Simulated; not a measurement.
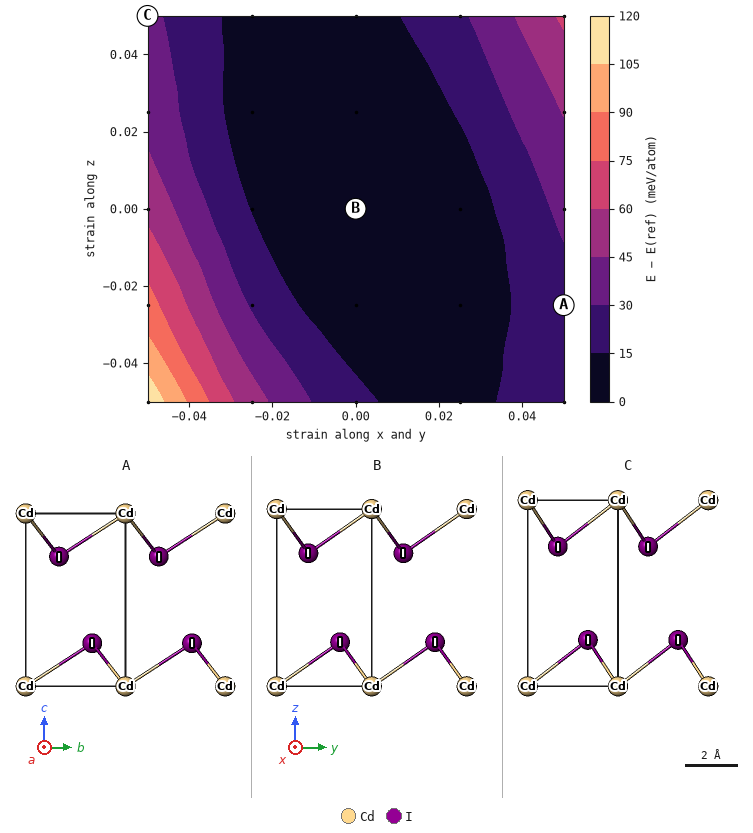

Energy scan for solid CdI₂ (P-3m1), in which the cell is strained equally along x and y and separately along z, with the atoms kept at their fractional coordinates. x, y and z are the Cartesian axes of the input. The map is interpolated between the computed points (dots). The lettered frames are marked on it. Style: ball-and-stick. Shown: the cell of the calculation, repeated 2 × 2 × 1 with one cell outlined, along the a axis.

These are results of DFT PBE+D3(BJ), scalar-relativistic, plane waves, PAW, not measurements. Set-up: plane-wave cutoff 420 eV; k-point mesh 9 × 9 × 4; occupations gaussian; smearing width 0.05 eV; no spin polarisation. Energies (free energies at the smearing named) are counted from the cell as listed in its source, which wasn't relaxed.

Q: Where is the lowest point of the map, and what else does it tell?

A: In pairs of (strain along x and y; strain along z): the lowest computed point lies at (0.000, 0.000) (0.0 meV/atom), the highest at (−0.050, −0.050) (115.5 meV/atom). The valley is tilted: raising the in-plane strain is made harder by raising the strain along z. Over the ranges scanned the energy rises more along the first axis, the in-plane strain. The pressure runs from −3.3 GPa at (0.050, 0.050) to 8.1 GPa at (−0.050, −0.050). The frames lie at A (0.050, −0.025): 26.1 meV/atom, B (0.000, 0.000): 0.0 meV/atom, C (−0.050, 0.050): 33.7 meV/atom.

The computed points:

Rows: strain along x and y; columns: strain along z; values in meV/atom; a dash marks a point that wasn't computed.

```
        −0.050  −0.025  0.000  0.025  0.050
−0.050   115.5    80.8   56.2   40.8   33.7
−0.025    51.6    28.6   14.4    8.1    9.0
 0.000    18.8     5.6    0.0    1.2    8.6
 0.025    11.3     6.3    7.7      –   27.8
 0.050    24.4    26.1   33.3   45.6   62.5
```

Cost: 24 of the runs behind this (PBE+D3(BJ) single point; inputs of 3 atoms) took 3.1 to 4.1 s of wall time each (median 3.5 s), on one thread (processor not recorded). The program was a development build.
